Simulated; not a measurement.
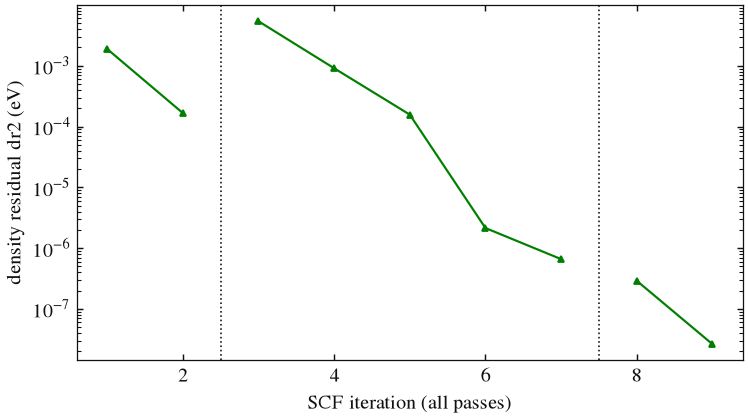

The plot shows the SCF iterations of a calculation: density residual dr2. The run starts with a semilocal functional; after that each stretch between dotted lines is one SCF of the hybrid functional between two exact rebuilds of the exchange operator by the outer loop. The starting density is a sum of atomic densities corrected by a trained network. The program stopped passes 1 and 2 early, since the exchange operator was about to change.

CsBr (2 atoms in the cell), run with an electronic-structure code.

```
crystal:
  lattice:
    - [4.3196004938, 0.0, 0.0]
    - [0.0, 4.3196004938, 0.0]
    - [0.0, 0.0, 4.3196004938]
  atoms:
    - { symbol: Cs, position: [0.0, 0.0, 0.0] }
    - { symbol: Br, position: [0.5, 0.5, 0.5] }
kpoints:
  mp_grid: { grid: [2, 2, 2] }
hamiltonian:
  xc: hse06
scf:
  occupations: { method: fixed }
gw:
  n_empty_bands: 2
  ecut_chi: 80
  qp_bands: [v1, c1]
  qp_kpoints: band_edges
  screening: { model: contour_deformation }
```

Run as:
```bash
dft run input.yaml --threads 4 --pin off --max-ram 3686MiB --backend cpu --events-out ev --progress --plain --runs-dir out
```

**How did this run end?**

It ended with an error after 9 iterations in all. There are 3 passes, of 2, 5 and 2 iterations.

**What is the residual at the start and at the end?**

It starts near 2 × 10⁻³ and ends near 3 × 10⁻⁸ eV.

**What lies behind the failure?**

The program's message: G₀W₀ refused: the quasiparticle rows reach c1, inside the degenerate multiplet of c1 to c3 at k-index 3, which gw.n_empty_bands = 2 cuts: a row's own level would stand in its own sum at a weight under one; raise gw.n_empty_bands to 3 or more, or end gw.qp_bands at v1 or below.

The run behind this (2 atoms in its input) lasted 6.6 s of wall time on 4 threads (processor not recorded). The program was a development build.
